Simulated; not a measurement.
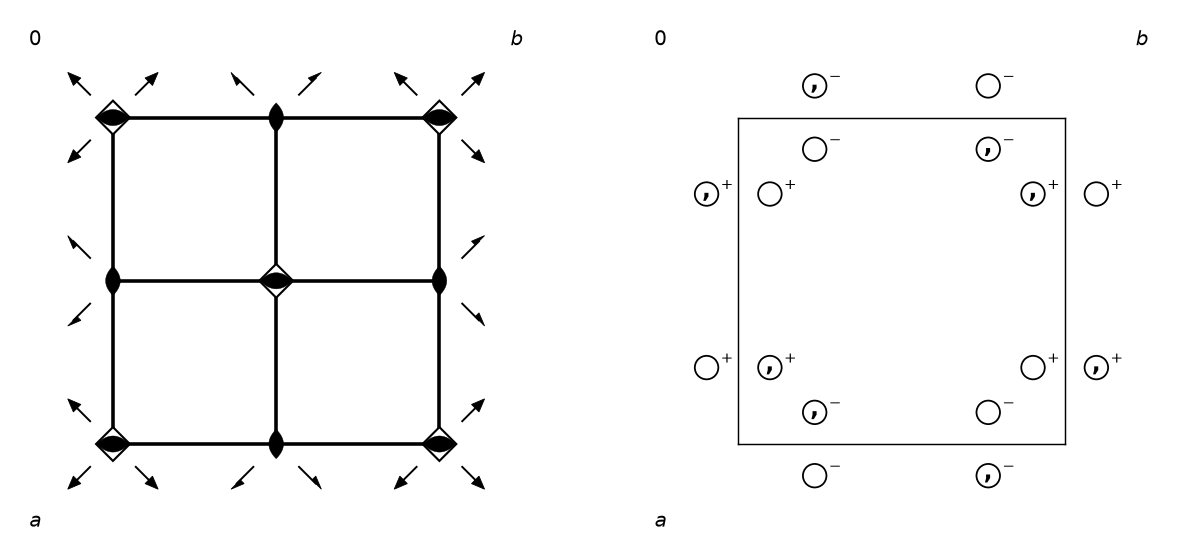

Symmetry elements (left) and general positions (right) of a space group, projected down c, computed from the operations of a computed or model structure of composition ZnCdSe2.

Symbols follow the International Tables: origin at the upper left, the third axis towards the viewer; heavy, dashed, dotted, dash-dotted and dash-dot-dot lines are mirror, in-plane glide, out-of-plane glide, diagonal (n; with arrows d) and double (e) glide planes seen edge on; arrows at the rim are 2 (full head) and 2₁ (half head) axes in the plane; the corner sign is a plane parallel to the page; fractions are heights. Handed screw axes carry their printed symbol instead of tails.

A circle is a general position, a comma marks the mirror image, + and − with a fraction give the height (along the projection axis: ½+ is ½ plus the coordinate, − is its negative), and a split circle stands for two positions above each other.

Q: Which space group is it?

A: P-4m2 (No. 115); primitive tetragonal, point group -42m, 8 general positions a cell.

Q: List the elements shown.

A: −4 axes along c at (0, 0; inversion point at height 0), (1/2, 1/2; inversion point at height 0); 2 axes along c at (0, 1/2), (1/2, 0); mirror planes normal to a, at x = 0, 1/2; mirror planes normal to b, at y = 0, 1/2; 2 axes along [1 1 0] at height 0; 2 axes along [−1 1 0] at height 0; 2₁ axes along [1 1 0] at height 0; 2₁ axes along [−1 1 0] at height 0. Heights repeat every half period; positions are (a, b) fractions, modulo 1.

Q: Write the general positions (in any order).

A: x, y, z
y, −x, −z
−x, −y, z
−y, x, −z
−x, y, z
−y, −x, −z
x, −y, z
y, x, −z

Run time: the r2SCAN relaxation behind this (4 atoms in its input) took 26 s on 2 threads of Intel Xeon 6975P-C (Granite Rapids), with a peak memory of 0.63 GiB. Command: `dft run input.yaml --threads 2 --pin off --max-ram 2211MiB --backend cpu --events-out ev --progress --plain --runs-dir out`. The host was shared, so the time is rough. The program was a development build.
